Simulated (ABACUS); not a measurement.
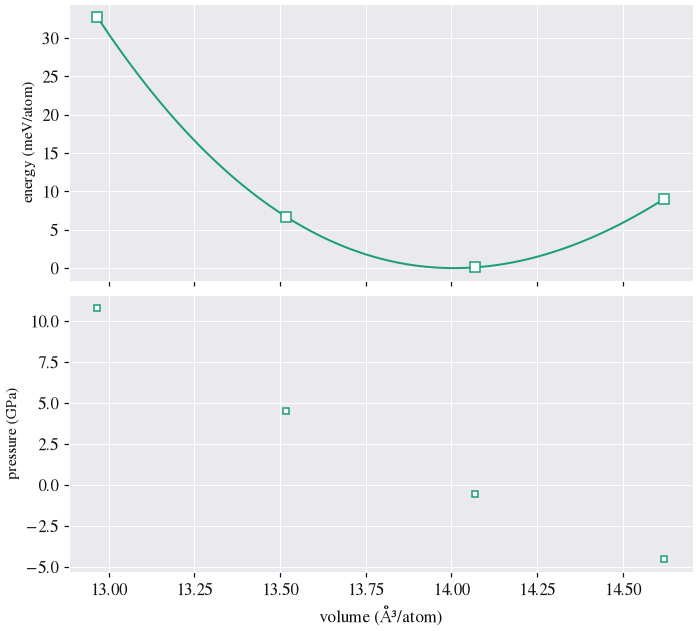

The picture above shows the energy and pressure against volume for Cu₃N, space group Pm-3m (No. 221).

Cell as given: a = 3.807 Å, b = 3.807 Å, c = 3.807 Å, α = 90.00°, β = 90.00°, γ = 90.00°; 4 atoms.

Method: DFT in plane waves or numerical atomic orbitals with pseudopotentials, no spin polarisation; energies at scaled volumes of the given cell, shape and fractions fixed, counted from the fit's minimum, third-order Birch-Murnaghan fit (ABACUS 3.10.1). Level: PBE.

k mesh 5×5×5; occupations Fermi–Dirac; smearing width 0.05 eV; potentials PseudoDojo NC SR 0.4.1 PBE standard; wave cutoff 1252 eV; density cutoff 5007 eV; program settings basis pw.

Tabulate the plotted points.

```
volume (Å³/atom)  energy (meV/atom)  pressure (GPa)
           12.97              32.76           10.81
           13.52               6.68            4.48
           14.07               0.10           -0.56
           14.62               9.05           -4.54
```

Cost: 5 timed runs behind this (PBE equation of state; inputs of 4 atoms) took 35 s to 2.5 min of wall time each (median 39 s), on 4 MPI ranks of AMD EPYC 7571. Launch command: `OMP_NUM_THREADS=1 mpirun -np 4 abacus > log`. The hosts were shared with other jobs, which can slow a run.
